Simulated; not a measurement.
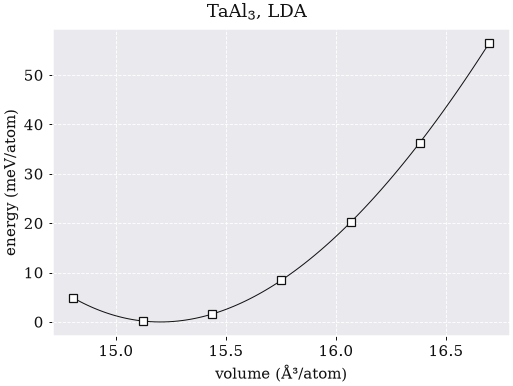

The figure shows the energy against volume for TaAl₃, space group I4/mmm (No. 139).

The given structure:
```xyz
4
Lattice="-1.9206 1.9206 4.2701 1.9206 -1.9206 4.2701 1.9206 1.9206 -4.2701" Properties=species:S:1:pos:R:3 pbc="T T T"
Ta    0.0000    0.0000    4.2701
Al    1.9206    0.0000    2.1351
Al    0.0000    1.9206    2.1351
Al    0.0000    0.0000    0.0000
```

Computed with an electronic-structure code: plane-wave DFT, no spin polarisation; energies at scaled volumes of the given cell, shape and fractions fixed, counted from the fit's minimum, third-order Birch-Murnaghan fit. Level: LDA.

```json
{"setting": "k mesh", "value": "10×10×10"}
{"setting": "occupations", "value": "Fermi–Dirac"}
{"setting": "smearing width", "value": "0.05 eV"}
{"setting": "potentials", "value": "built-in PAW"}
{"setting": "wave cutoff", "value": "420 eV"}
{"setting": "density cutoff", "value": "1680 eV"}
```

This calculation gives: equilibrium volume 15.20 Å³/atom and bulk modulus 145 GPa.

Now the level changes from LDA to r2SCAN. The second calculation uses wave cutoff 500.0 eV. How do these quantities change?

The equilibrium volume rises from 15.20 to 15.64 Å³/atom (+2.9 %) and the bulk modulus hardly changes (145 and 143 GPa).

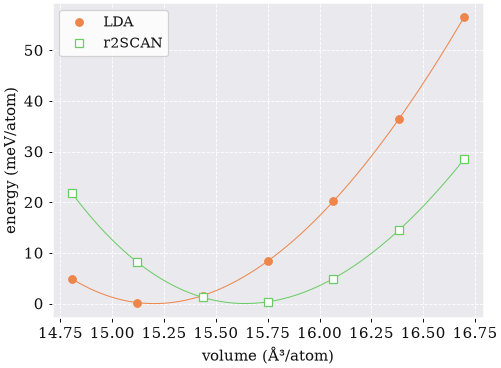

The two results together.

For both, limits of the calculation: the atomic fractions, and in a volume scan the shape, are frozen while scaling, which makes layered, chain and framework solids too stiff.

V0 and the bulk modulus come from third-order Birch–Murnaghan fits.

Wall times with 4 atoms in the input: LDA single point (7 runs), 3.1 to 4.4 s each; r2SCAN single point (7 runs), 8.2 to 10 s each; LDA equation of state, 26 s; r2SCAN equation of state, 61 s. They ran on 2 threads of Arm Neoverse V1. The times give a sense of scale, and aren't a controlled comparison. The hosts were shared with other jobs. The program was a development build.
